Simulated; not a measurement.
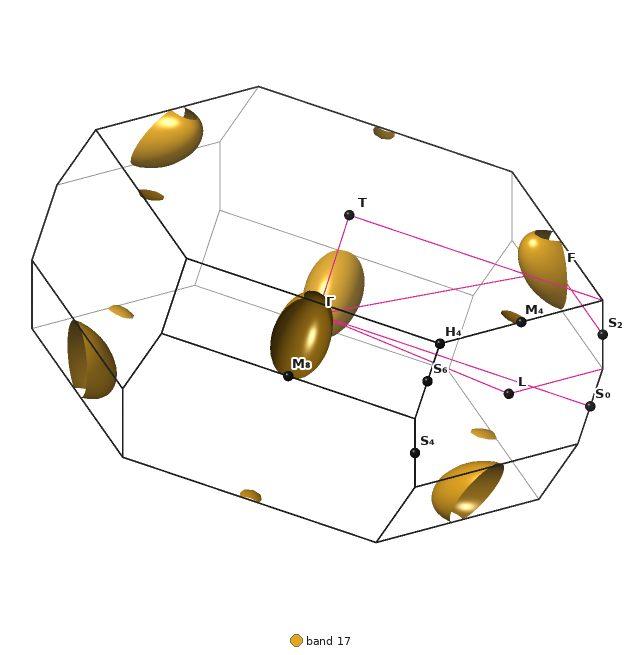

Constant-energy surfaces of Ba₂NCl in space group R-3m, 0.10 eV above the conduction-band minimum (one colour a band).

Computed with an electronic-structure code, DFT PBE, scalar-relativistic, plane waves, PAW; levels and slopes on a dense k mesh at the converged density. No spin polarisation. The levels come from a k mesh of 18×18×18 points. Unrelaxed database geometry. The cell comes from a database of computed structures, not from a measurement.

Masses come from a second pass at points close to the extrema; at the energies drawn a band may no longer be parabolic.

> Describe the band extrema that these surfaces surround.

Band 17 forms the conduction edge. Within this energy: three equivalent minima at F, principal masses 0.43, 0.49 and 1.46 mₑ. Further from the edge, not drawn: one minimum at Γ, 0.66 eV above the edge, principal masses 0.30, 0.30 and 0.32 mₑ.

> And the gap?

The gap is direct, 1.09 eV at this level of theory, which underestimates gaps and can reorder valleys that lie close.

Spin-orbit coupling, left out here, can change the gap, its kind, the place of the band edges and the masses, since the compound holds Ba.

The run (self-consistency and the dense mesh) took 97 s on 1 thread of Arm Neoverse V1 (shared host), peak memory 0.9 GiB.
